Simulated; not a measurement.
## Electronic structure of La8Te23 (cell with a defect) in real space

The calculation's input:

```
crystal:
  lattice:
    - [0.0, 0.0, 8.8628072808]
    - [-8.8671029265, 0.0, 0.0]
    - [2.2167757316, -14.043822444, 0.0]
  atoms:
    - { symbol: La, position: [0.375, 0.0866117131, 0.3464468525] }
    - { symbol: La, position: [0.875, 0.0866117131, 0.3464468525] }
    - { symbol: La, position: [0.375, 0.5866117131, 0.3464468525] }
    - { symbol: La, position: [0.875, 0.5866117131, 0.3464468525] }
    - { symbol: La, position: [0.1269324506, 0.4063556818, 0.6533829148] }
    - { symbol: La, position: [0.6214863245, 0.4114434147, 0.6552750475] }
    - { symbol: La, position: [0.125, 0.9133882869, 0.6535531475] }
    - { symbol: La, position: [0.625, 0.9133882869, 0.6535531475] }
    - { symbol: Te, position: [0.875, 0.4601869288, 0.840747715] }
    - { symbol: Te, position: [0.375, 0.9601869288, 0.840747715] }
    - { symbol: Te, position: [0.875, 0.9601869288, 0.840747715] }
    - { symbol: Te, position: [0.125, 0.0398130712, 0.159252285] }
    - { symbol: Te, position: [0.625, 0.0398130712, 0.159252285] }
    - { symbol: Te, position: [0.125, 0.5398130712, 0.159252285] }
    - { symbol: Te, position: [0.625, 0.5398130712, 0.159252285] }
    - { symbol: Te, position: [0.375, 0.2898234805, 0.1592939221] }
    - { symbol: Te, position: [0.875, 0.2898234805, 0.1592939221] }
    - { symbol: Te, position: [0.375, 0.7898234805, 0.1592939221] }
    - { symbol: Te, position: [0.875, 0.7898234805, 0.1592939221] }
    - { symbol: Te, position: [0.132658656, 0.2069290734, 0.8407826445] }
    - { symbol: Te, position: [0.62862698, 0.2078720241, 0.8386877429] }
    - { symbol: Te, position: [0.1217200966, 0.7102740091, 0.839981502] }
    - { symbol: Te, position: [0.6289814729, 0.7115102633, 0.8402663096] }
    - { symbol: Te, position: [0.375, 0.1467979144, 0.5871916577] }
    - { symbol: Te, position: [0.875, 0.1467979144, 0.5871916577] }
    - { symbol: Te, position: [0.375, 0.6467979144, 0.5871916577] }
    - { symbol: Te, position: [0.875, 0.6467979144, 0.5871916577] }
    - { symbol: Te, position: [0.125, 0.3532020856, 0.4128083423] }
    - { symbol: Te, position: [0.625, 0.3532020856, 0.4128083423] }
    - { symbol: Te, position: [0.125, 0.8532020856, 0.4128083423] }
    - { symbol: Te, position: [0.625, 0.8532020856, 0.4128083423] }
basis:
  ecutwfc: 420
  xc_grid: 2
kpoints:
  mp_grid: { grid: [3, 3, 2], shift: [0.0, 0.0, 0.5] }
hamiltonian:
  xc: pbe
scf:
  occupations: { method: gaussian, width: 0.05 }
output:
  forces: true
  stress: false
  eigenvalues: true
  write_density: true
  write_potential: true
  elf: true
  volumetric_format: npy
relax:
  adjacent_minimum: "off"
  f_tol: 0.03
  max_steps: 40
```

Run with:

```sh
dft run input.yaml --threads 8 --pin off --max-ram 14336MiB --backend cpu --events-out ev --progress --plain --runs-dir out
```

The fields are those of the run's last geometry, not of the input's.

Computed with an electronic-structure code, DFT PBE, scalar-relativistic, plane waves, PAW.

Core electrons are frozen (PAW), and the valence fields are smoothed inside the atomic spheres.

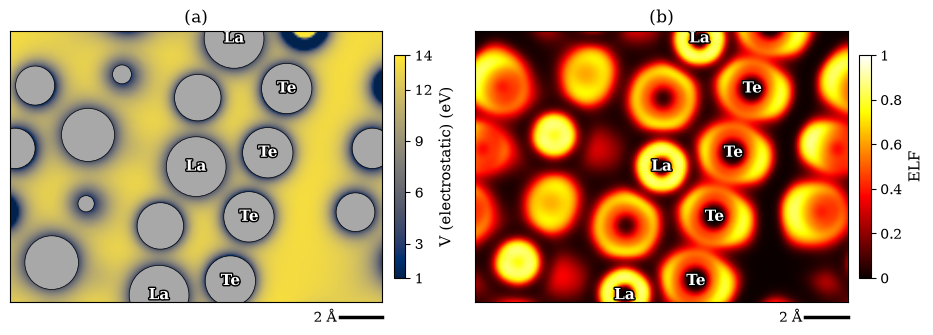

Figure 1. (a) electrostatic potential energy of an electron; (b) electron localisation function on the (111) plane of the calculation cell. Grey discs cover the atomic cores in the potential map.

Question: What does the map show?

Answer:
- Atoms in the plane: La and Te.
- Atoms just off the plane (La, 0.6 Å away and Te, 0.5 Å away) can leave unmarked features too.
- Te–Te (3.13 Å): the ELF peaks at about 0.55 in the valence shell of Te, 1.3 Å from its nucleus, and is about 0.45 at the midpoint.
- La–Te (3.42 Å): the ELF peaks at about 0.70 in the valence shell of Te, 1.3 Å from its nucleus, and drops to about 0.15 between the two atoms.
- The features right at La lie inside the PAW spheres, where the map follows smoothed inner orbitals and isn't to be read closely.
- Outside the cores the potential energy rises away from the atoms and is highest about 2.4 Å from the nearest atoms; its zero is arbitrary.

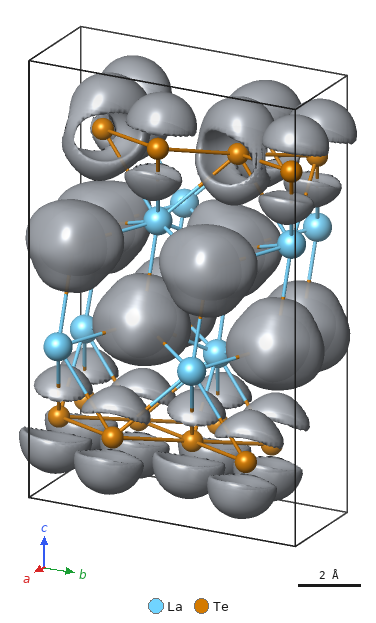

Figure 2. Isosurface of the ELF at 0.6 (grey), seen slightly off an axis. Only the valence region is drawn (cores and ρ < 0.01 e/Å³ removed). Sticks mark near contacts.

Question: Identify the bonds, lone pairs and shells in this picture.

Answer: At this value the surface marks out eleven lobes on Te, pointing away from the bonds (lone pairs) and 23 regions wrapped around Te (the valence shell of each), counted in one cell of 31 atoms. Any copies at cell faces, edges or corners count once. Along the contacts the grid gives the following. Te–Te (3.09 Å): the ELF peaks at about 0.60 between the atoms. La–Te (3.24 Å): the ELF peaks at about 0.70 in the valence shell of Te, 1.3 Å from its nucleus, and drops to about 0.25 between the two atoms.

Question: Does the calculation give a band gap?

Answer: It has no gap at the Fermi level in this calculation.

Cost: the PBE relaxation behind this (31 atoms in its input) took 3.3 min of wall time on 8 threads of Intel Xeon 6975P-C (Granite Rapids), with a peak memory of 9.7 GiB. The host was shared with other jobs. The program was a development build.
